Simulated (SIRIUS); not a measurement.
# A series of single points on ScS

System: ScS (2 atoms in the cell).
Method: Kohn-Sham DFT of a periodic cell, PBE, dojo-sr-pbe-0.4.1-standard, no spin polarisation (SIRIUS 7.10.0).

The 7 runs differ only in the geometry, by an even scaling of the cell at fixed fractional positions. The structure derives from an entry of the Crystallography Open Database.

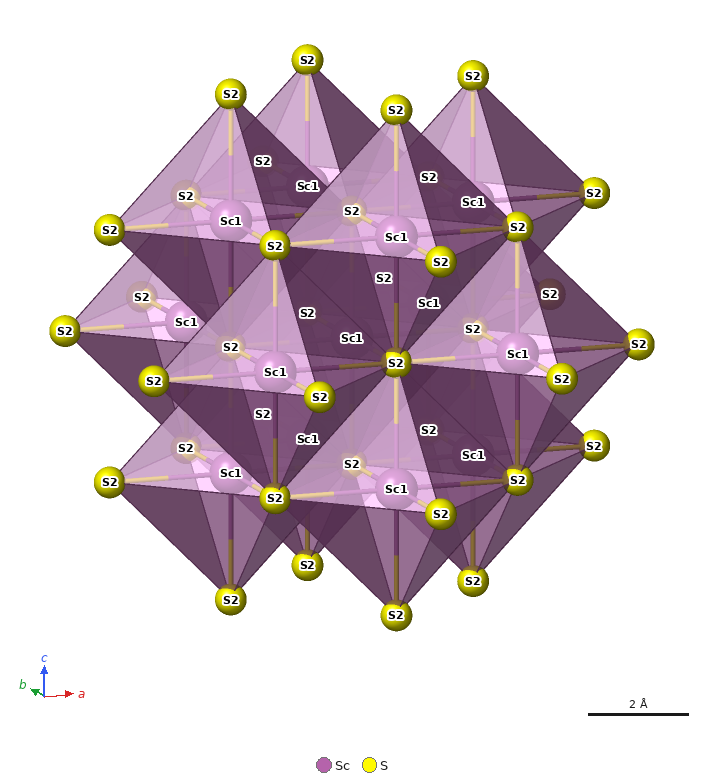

Figure 1. The structure of run 4 (polyhedral view of the cell 4 times as large as that of the calculation, set on its symmetry axes, seen slightly off an axis; polyhedra are completed across the faces of the cell; atoms are numbered from 1 in the order of the input).

**Input of run 4**
```
{
  "control": {
    "processing_unit": "cpu",
    "verbosity": 2,
    "num_bands_to_print": 16,
    "print_forces": true,
    "print_stress": true
  },
  "parameters": {
    "electronic_structure_method": "pseudopotential",
    "xc_functionals": ["XC_GGA_X_PBE", "XC_GGA_C_PBE"],
    "gk_cutoff": 8.9,
    "pw_cutoff": 17.8,
    "ngridk": [9, 9, 9],
    "shiftk": [0, 0, 0],
    "smearing": "fermi_dirac",
    "smearing_width": 0.0018374661,
    "num_bands": 16,
    "num_mag_dims": 0,
    "num_dft_iter": 100,
    "energy_tol": 1e-08,
    "density_tol": 1e-06
  },
  "iterative_solver": {
    "type": "davidson",
    "min_tolerance": 1e-10
  },
  "mixer": {
    "type": "anderson",
    "beta": 0.7,
    "max_history": 8
  },
  "settings": {
    "tol_ne": 1e-10
  },
  "unit_cell": {
    "lattice_vectors": [
      [0.0, 4.881162579908, 4.881162579908],
      [4.881162579908, 0.0, 4.881162579908],
      [4.881162579908, 4.881162579908, 0.0]
    ],
    "atom_coordinate_units": "lattice",
    "atom_types": ["Sc", "S"],
    "atom_files": {
      "S": "S.json",
      "Sc": "Sc.json"
    },
    "atoms": {
      "Sc": [
        [0.5, 0.5, 0.5]
      ],
      "S": [
        [0.0, 0.0, 0.0]
      ]
    }
  }
}
```

Command:
```bash
upf_to_json S.upf
upf_to_json Sc.upf
OMP_NUM_THREADS=1 sirius.scf --input=sirius.json --output=out.json --task=0
```

Run 2 differs from it as follows:
```diff
-      [0.0, 4.881162579908, 4.881162579908],
-      [4.881162579908, 0.0, 4.881162579908],
-      [4.881162579908, 4.881162579908, 0.0]
+      [0.0, 4.815192836539, 4.815192836539],
+      [4.815192836539, 0.0, 4.815192836539],
+      [4.815192836539, 4.815192836539, 0.0]
```

**Results, with one run withheld**

```tsv
run	volume per atom (Å³)	free energy per atom, from the lowest run given (meV)	pressure (GPa)
1	16.199	48.41	10.98
2	16.544	?	?
3	16.889	13.43	5.44
4	17.233	4.29	3.07
5	17.578	0.00	0.93
6	17.923	0.08	−1.00
7	18.267	4.11	−2.75
```

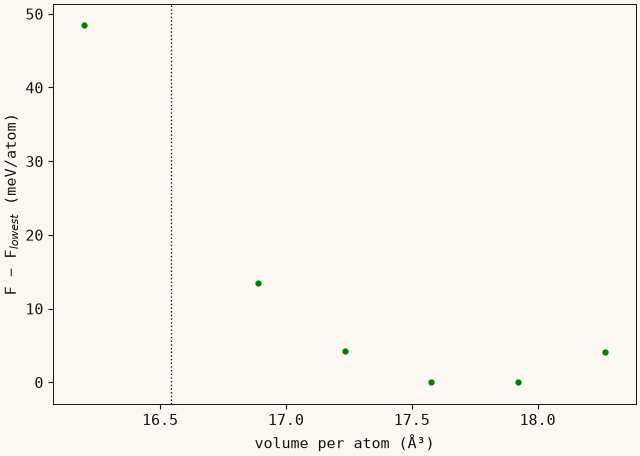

Figure 2. Free energy per atom of the runs given; the dotted line marks run 2.

Fit the runs given and predict run 2.

A cubic polynomial in V^(−2/3) (the Birch–Murnaghan form), fitted to the 6 runs given, misses them by at most 0.01 meV per atom. With x = V^(−2/3) − 0.14935 Å⁻², it reads F = 2.6858 + 2705 x + 5.777e+05 x² + 3.5241e+05 x³ (meV per atom). At run 2 it gives 27.94 meV per atom, and the run itself gives 27.95. The slope of the fit gives a pressure −dF/dV of 8.08 GPa there, and the run prints 8.06 GPa. The fit has its minimum at 17.742 Å³ per atom, where V d²F/dV² gives 99.8 GPa: the bulk modulus at this level, since symmetry fixes the shape and the positions.

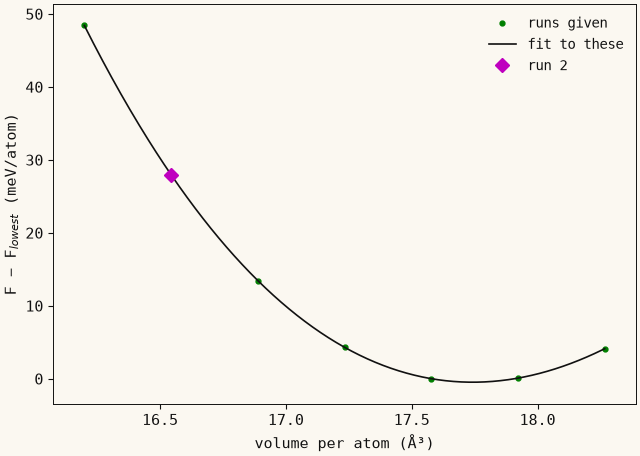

Figure 3. The fit and the withheld run.

**Some lines of the output (run 2)**
```
[...]
[find] Efermi                         :       0.48007879
[find] Total energy                   :     -59.56794551 (Ha),    -119.13589102 (Ry)
[find] Free energy (E-TS)             :     -59.56823937 (Ha),    -119.13647873 (Ry)
[find] Efermi                         :       0.48007757
[find] Total energy                   :     -59.56794551 (Ha),    -119.13589101 (Ry)
[find] Efermi                         :       0.48007918
[find] Free energy (E-TS)             :     -59.56823937 (Ha),    -119.13647874 (Ry)
[find] Efermi                         :       0.48007843
[find] Total energy                   :     -59.56794551 (Ha),    -119.13589103 (Ry)
[find] Efermi                         :       0.48007685
[find] Efermi                         :       0.48007799
[find] Efermi                         :       0.48007771
[find] Efermi                         :       0.48007738
[find] Efermi                         :       0.48007743
```

Notes: The cell holds an odd number of electrons but the run has no spin polarisation.

Timing: 7 timed runs behind this (PBE single point; inputs of 2 atoms) needed 59 to 66 s of wall time each (median 61 s), on one thread of Arm Neoverse V1. The hosts were shared, so the times are rough.
